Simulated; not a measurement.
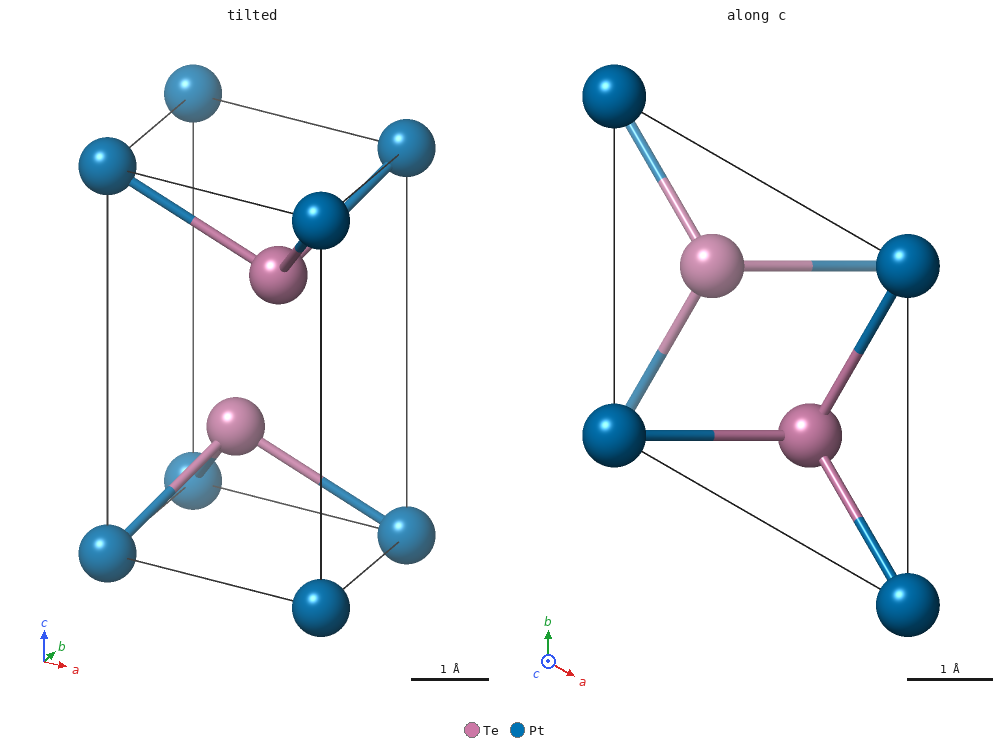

The figure gives a ball-and-stick picture of the atoms, viewed slightly off an axis and along the c axis. The edges of the conventional unit cell are marked.

The bonds drawn are Pt–Te up to 3.35 Å (cut-off distances).

Count the atoms and give the formula.

Answer. Te2Pt. The cell holds 2 Te, 1 Pt, counting shared atoms by their share.

State the lattice type.

Answer. Primitive hexagonal lattice; the crystal system is trigonal.

Name the space group.

Answer. P-3m1 (No. 164), with Te on 2d and Pt on 1a.

Which known structure type is this?

Answer. Cadmium iodide (CdI₂, 1T) type.

What does the coordination shell of Te look like?

Answer. Each Te has three Pt in a trigonal pyramidal arrangement at about 2.7 Å.

The model was built from a structure as deposited in the Crystallography Open Database. Earlier steps of the study may have refined or changed the cell and positions. A calculation with the program used it as input.

At this level of theory the cell isn't at rest (compressed, at 5 GPa and force components up to 1.0 eV/Å), so its distances can differ from those at equilibrium, the more so the softer the solid.

The PBE+D3(BJ) single point behind this (3 atoms in its input) needed 14 s of wall time on one thread of Arm Neoverse V2. The command was `dft run input.yaml --threads 1 --pin off --max-ram 2560MiB --backend cpu --events-out ev --progress --plain --runs-dir out`. The host was shared, and the program was a development build.
